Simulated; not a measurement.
The structure in question:

```cif
data_structure
_symmetry_space_group_name_H-M 'R -3 m :H'
_symmetry_Int_Tables_number 166
_cell_length_a 4.2635
_cell_length_b 4.2635
_cell_length_c 24.1753
_cell_angle_alpha 90.000
_cell_angle_beta 90.000
_cell_angle_gamma 120.000
_cell_volume 380.57
loop_
_atom_site_label
_atom_site_type_symbol
_atom_site_symmetry_multiplicity
_atom_site_Wyckoff_symbol
_atom_site_fract_x
_atom_site_fract_y
_atom_site_fract_z
_atom_site_occupancy
Na1 Na 3 a 0.00000 0.00000 0.00000 1
Sb1 Sb 3 b 0.33333 0.66667 0.16667 1
Te1 Te 6 c 0.00000 0.00000 0.24406 1
```

Give a crystallographic description of this input.

Answer. Composition: NaSbTe2. Space group R-3m (No. 166), lattice rhombohedral (trigonal R). This arrangement goes by the name α-NaFeO₂ type. One cell contains 3 Na, 3 Sb, 6 Te, 12 atoms in all. The coordination shell of Na holds six Te in a distorted octahedral arrangement at 3.27 Å. Around each Sb lie six Te in an octahedral arrangement at 3.09 Å. The coordination shell of Te holds three Na and three Sb in a distorted octahedral arrangement (3.27 Å to Na, 3.09 Å to Sb). With all bonds counted the structure is a three-dimensional framework. Leaving out the bonds to Na, what remains is SbTe2 layers parallel to (001).

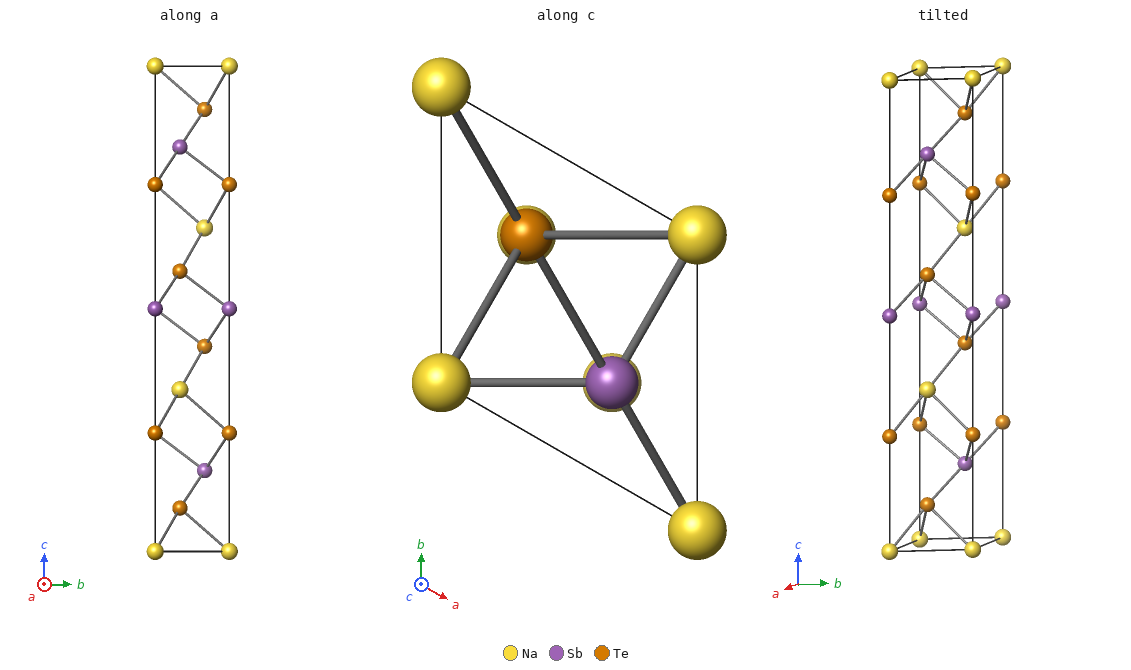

Drawn in the ball-and-stick manner and seen along the a axis, along the c axis and slightly off an axis. The wireframe shows the conventional unit cell. Colours: sodium yellow, antimony purple, tellurium orange.

The initial geometry was a structure listed in the Materials Project. The cell was then strained or its atoms displaced on purpose. It went into a calculation with the program.

Cost: the LDA single point behind this (4 atoms in its input) took 12 s (wall time) on one thread (processor not recorded). The program was a development build.
